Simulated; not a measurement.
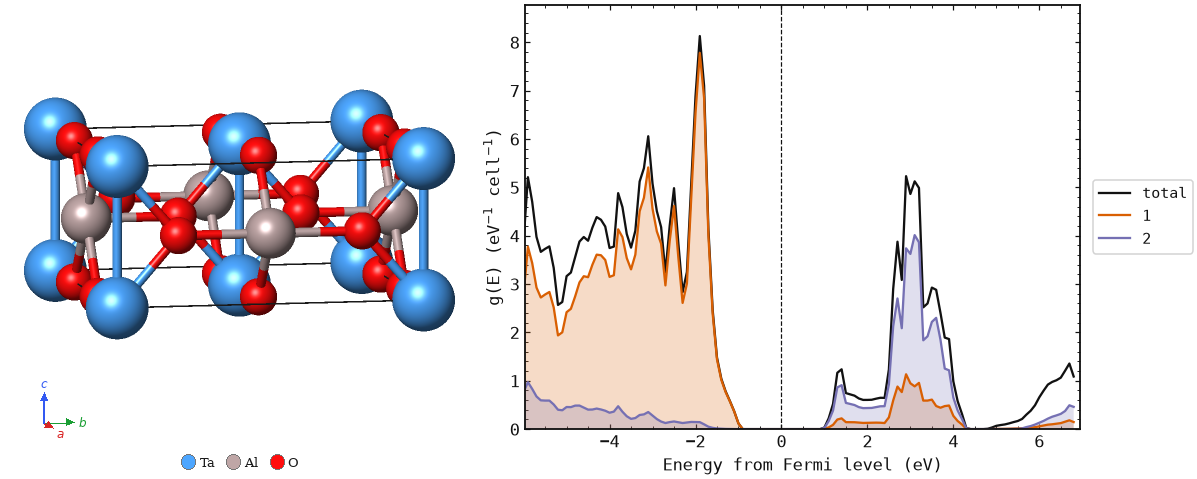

Density of states, beside the structure. Energies are counted from the Fermi level. The partial curves are projected on Löwdin-orthogonalised atomic shells.

The material is TaAlO4, space group Cmmm, 6 atoms in the cell; a = 4.61 Å, b = 4.61 Å, c = 3.00 Å, α = 90.00°, β = 90.00°, γ = 91.36°.

Level of theory: DFT PBE, scalar-relativistic, plane waves, PAW, no spin polarisation, 6×6×10 k mesh.

**The numbered curves are projections. Which is which? The candidates: O 2p, Ta 5d.**

1 is O 2p; 2 is Ta 5d.

**Is there a gap at the Fermi level, and how wide?**

There is a gap; over the k points computed it is 1.93 eV.

Spin-orbit coupling is left out, which matters for Ta.

Run time: a run of the PBE single point behind this (6 atoms in its input) needed 86 s of wall time on one thread of Arm Neoverse V1. The host was shared with other jobs. The program was a development build.
